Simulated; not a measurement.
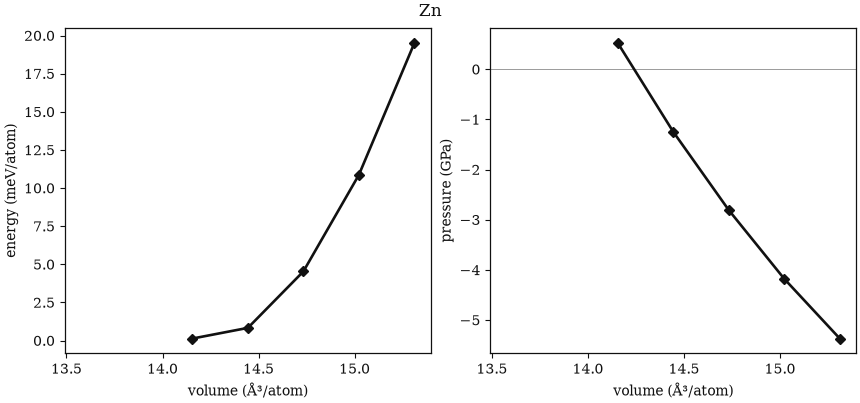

The picture above shows the energy and pressure against volume for Zn, space group C2/m (No. 12).

Cell as given: a = 2.619 Å, b = 2.619 Å, c = 7.472 Å, α = 100.63°, β = 100.63°, γ = 59.96°; 3 atoms.

How it was computed, with an electronic-structure code: all-electron LAPW DFT, no spin polarisation; energies at scaled volumes of the given cell, shape and fractions fixed, counted from the fit's minimum, third-order Birch-Murnaghan fit. Level: PBEsol.

```json
{"setting": "k mesh", "value": "12×12×4"}
{"setting": "occupations", "value": "Fermi–Dirac"}
{"setting": "smearing width", "value": "0.05 eV"}
{"setting": "potentials", "value": "all electron LAPW, scalar relativistic"}
{"setting": "program settings", "value": "basis error eV/atom 0.001"}
```

The points at volume 13.58 Å³/atom and 13.87 Å³/atom are left out of the plot. What values does the calculation give there?

```json
{"volume (Å³/atom)": "13.58", "energy (meV/atom)": "9.42", "pressure (GPa)": "4.82"}
{"volume (Å³/atom)": "13.87", "energy (meV/atom)": "2.84", "pressure (GPa)": "2.53"}
```

Caveats: the atomic fractions, and in a volume scan the shape, are frozen while scaling, which makes layered, chain and framework solids too stiff.

Time and hardware: the PBEsol equation of state behind this (3 atoms in its input) took 3.8 min of wall time on 2 threads of Arm Neoverse V2. The host was shared with other jobs. The program was a development build.
